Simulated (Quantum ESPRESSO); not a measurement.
# Energy of CrBrO along an even scaling of the cell

System: CrBrO (Pmmn, 6 atoms in the cell).
Method: Kohn-Sham DFT of a periodic cell, LDA, GBRV 1.5 LDA, spin-polarised (Quantum ESPRESSO 7.5).

The 7 runs differ only in the geometry, by an even scaling of the cell at fixed fractional positions. The structure derives from an entry of the Crystallography Open Database.

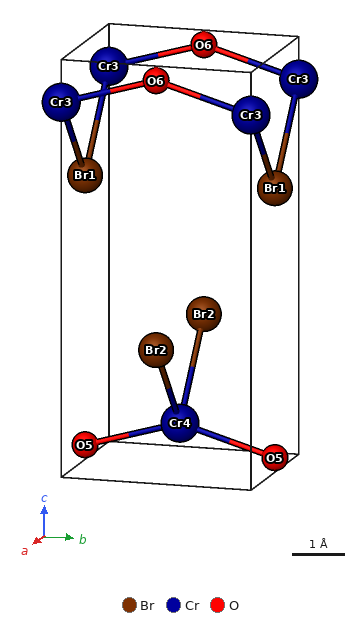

Figure 1. The structure of run 4 (ball-and-stick view of the cell of the calculation, seen slightly off an axis; atoms are numbered from 1 in the order of the input).

### Input of run 4
```
&CONTROL
  calculation = 'scf'
  prefix = 'pwscf'
  outdir = './tmp'
  pseudo_dir = './pseudo'
  tprnfor = .true.
  tstress = .true.
  disk_io = 'nowf'
/
&SYSTEM
  ibrav = 0
  nat = 6
  ntyp = 3
  ecutwfc = 45
  ecutrho = 360
  nbnd = 40
  occupations = 'smearing'
  smearing = 'fd'
  degauss = 0.00367493
  nspin = 2
  starting_magnetization(1) = 0
  starting_magnetization(2) = 0.2143
  starting_magnetization(3) = 0
/
&ELECTRONS
  conv_thr = 1.2d-09
  electron_maxstep = 120
  mixing_beta = 0.3
/
ATOMIC_SPECIES
Br    79.9040 br_lda_v1.4.uspp.F.UPF
Cr    51.9961 cr_lda_v1.5.uspp.F.UPF
O     15.9990 o_lda_v1.2.uspp.F.UPF
CELL_PARAMETERS angstrom
   3.2320000000    0.0000000000    0.0000000000
   0.0000000000    3.8630000000    0.0000000000
   0.0000000000    0.0000000000    8.3600000000
ATOMIC_POSITIONS crystal
Br     0.5000000000    0.0000000000    0.6800000000
Br     0.0000000000    0.5000000000    0.3200000000
Cr     0.0000000000    0.0000000000    0.8980000000
Cr     0.5000000000    0.5000000000    0.1020000000
O      0.5000000000    0.0000000000    0.0350000000
O      0.0000000000    0.5000000000    0.9650000000
K_POINTS automatic
6 5 3 0 0 0
```

Command:
```bash
OMP_NUM_THREADS=1 mpirun -n 2 pw.x -nk 2 -in pw.in > pw.out
```

Run 2 differs from it as follows:
```diff
-   3.2320000000    0.0000000000    0.0000000000
-   0.0000000000    3.8630000000    0.0000000000
-   0.0000000000    0.0000000000    8.3600000000
+   3.1883189697    0.0000000000    0.0000000000
+   0.0000000000    3.8107908973    0.0000000000
+   0.0000000000    0.0000000000    8.2470131766
```

### Results, with one run withheld

```tsv
run	volume per atom (Å³)	free energy per atom, from the lowest run given (meV)	pressure (GPa)
1	16.352	10.72	5.11
2	16.700	?	?
3	17.048	0.00	−0.18
4	17.396	2.67	−2.42
5	17.744	9.93	−4.41
6	18.092	21.32	−6.20
7	18.440	36.37	−7.80
```

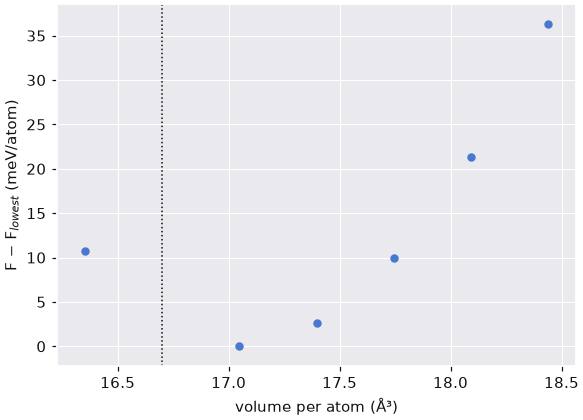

Figure 2. Free energy per atom of the runs given; the dotted line marks run 2.

Fit the runs given and predict run 2.

A cubic polynomial in V^(−2/3) (the Birch–Murnaghan form), fitted to the 6 runs given, misses them by at most 0.01 meV per atom. With x = V^(−2/3) − 0.14842 Å⁻², it reads F = 4.1781 − 3180.3 x + 6.0202e+05 x² + 1.023e+06 x³ (meV per atom). At run 2 it gives 2.48 meV per atom, and the run itself gives 2.49. The slope of the fit gives a pressure −dF/dV of 2.42 GPa there, and the run prints 2.32 GPa. The two needn't agree exactly: the fit is approximate, and the printed stress carries an error of its own. The fit has its minimum at 17.035 Å³ per atom, where V d²F/dV² gives 116 GPa. Cell shape and fractional positions are held, so this is the stiffness under even scaling; the relaxed bulk modulus wasn't computed and can be far lower in a crystal of layers, chains or molecules like this one.

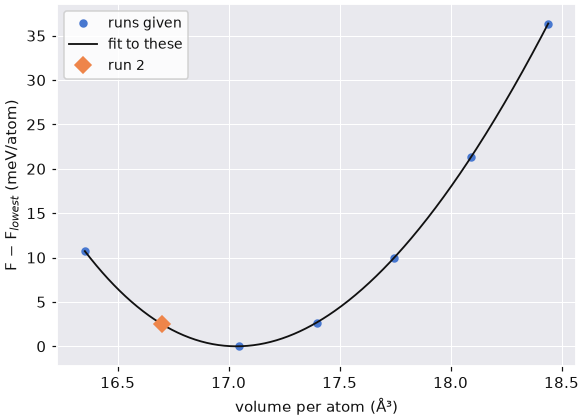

Figure 3. The fit and the withheld run.

### Some lines of the output (run 2)
```
[...]
     total energy              =    -508.92894242 Ry
     total energy              =    -508.93587230 Ry
     total energy              =    -508.93848527 Ry
     total energy              =    -508.93878284 Ry
     total energy              =    -508.93897253 Ry
     total energy              =    -508.93898760 Ry
     total energy              =    -508.93898972 Ry
     total energy              =    -508.93898987 Ry
     total energy              =    -508.93898991 Ry
     the Fermi energy is     8.2909 ev
!    total energy              =    -508.93898992 Ry
     The total energy is F=E-TS. E is the sum of the following terms:
     Computing stress (Cartesian axis) and pressure
          total   stress  (Ry/bohr**3)                   (kbar)     P=       23.24
```

Notes on the run: negative rho. Points of doubt noted for this run: coarse mesh.

Time and hardware: 7 timed runs behind this (LDA single point; inputs of 6 atoms) took 1.7 to 2.1 min of wall time each (median 1.9 min), on 2 MPI ranks of AMD EPYC 7R43 (Zen 3). The hosts were shared, so the times are rough.
